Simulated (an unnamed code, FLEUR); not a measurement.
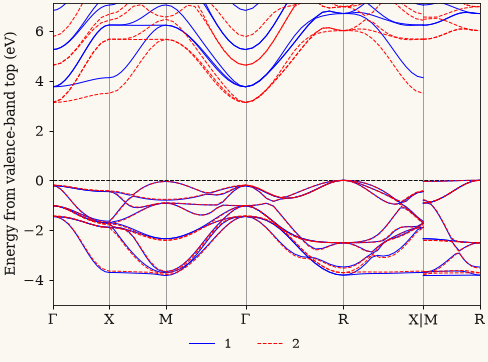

Band structures of cubic perovskite-type BaZrO₃, space group Pm-3m, 5 atoms in the cell (cubic a = 4.191 Å), by two methods on the same cell. Each is counted from its own valence-band top.

Question: Which curve is which? The methods: LDA (FLEUR), r2SCAN (unnamed code).

Answer: 1 is r2SCAN (unnamed code); 2 is LDA (FLEUR). r2SCAN (unnamed code) gives a gap of 3.76 eV along the path and LDA (FLEUR) gives a gap of 3.13 eV along the path.

Settings. r2SCAN (unnamed code): unnamed-code PAW, no spin polarisation, no spin-orbit coupling, 6×6×6 k mesh, 500 eV cutoff, Fermi-Dirac smearing of 0.05 eV (unnamed code). LDA (FLEUR): all-electron, no spin polarisation, no spin-orbit coupling, 6×6×6 k mesh, Fermi-Dirac smearing of 0.05 eV (FLEUR MaX-R8.1 (later development tree)).

Bands are joined in order of energy. The two runs differ in program as well. LDA, GGA and most meta-GGA functionals understate gaps. r2SCAN (unnamed code): the PAW data sets were made with another functional.

Wall-clock times with 5 atoms in the input: r2SCAN band structure in the unnamed code, 2.9 s on 2 threads, on AMD EPYC 9R45 (Zen 5). The hosts were shared, and the unnamed code was a development build.
